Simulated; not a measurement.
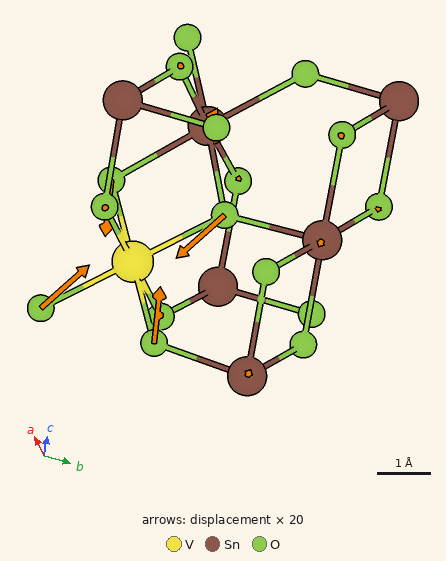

A relaxation of a defect cell of composition VSn₇O₁₆ (cell charge +1). The starting structure is drawn; orange arrows show the displacements, magnified 20 times.

Style: ball-and-stick. Shown: the atoms within 4.2 Å of the atom that moves most (axes of the cell of the calculation), from a free direction.

These are results of DFT PBEsol, scalar-relativistic, plane waves, PAW, not measurements. Settings: plane-wave cutoff 420 eV; k-point mesh 3 × 3 × 3; occupations gaussian; smearing width 0.02 eV; collinear spin; atoms relaxed in a fixed cell; force threshold 0.03 eV/Å; at most 40 steps.

Q: Atoms of which element are displaced furthest, and by how much?

A: Oxygen: up to 0.064 Å, against 0.022 Å for tin.

Q: What happened in the run?

A: The largest moves, 0.064 Å, are those of O atoms. Largest moves by element: O 0.064 Å, Sn 0.022 Å. V stays in place. The cell stays as it was. Among the contacts that change: O–V 1.952 → 1.892 Å, O–Sn 2.094 → 2.146 Å, O–Sn 2.116 → 2.143 Å, O–Sn 2.097 → 2.079 Å. Bond angles that change, for instance: O–Sn–O 73.8° → 70.2°, Sn–O–Sn 124.3° → 121.2°, O–Sn–O 174.9° → 172.2°. After 5 geometry steps the energy has fallen by 0.176 eV per cell of the calculation. Largest force component: 0.99 eV/Å at the start, 0.00084 eV/Å at the end. The program noted that the starting moments weren't kept. Cost: 28 s on 8 threads of AMD EPYC 9B14 (Zen 4) (shared host), peak memory 1.8 GiB.

Limits of the set-up: the periodic images lie only 6.7 Å apart, so the values are limited by the cell's size; the cell is charged, on a uniform background, and energies carry no finite-size correction.
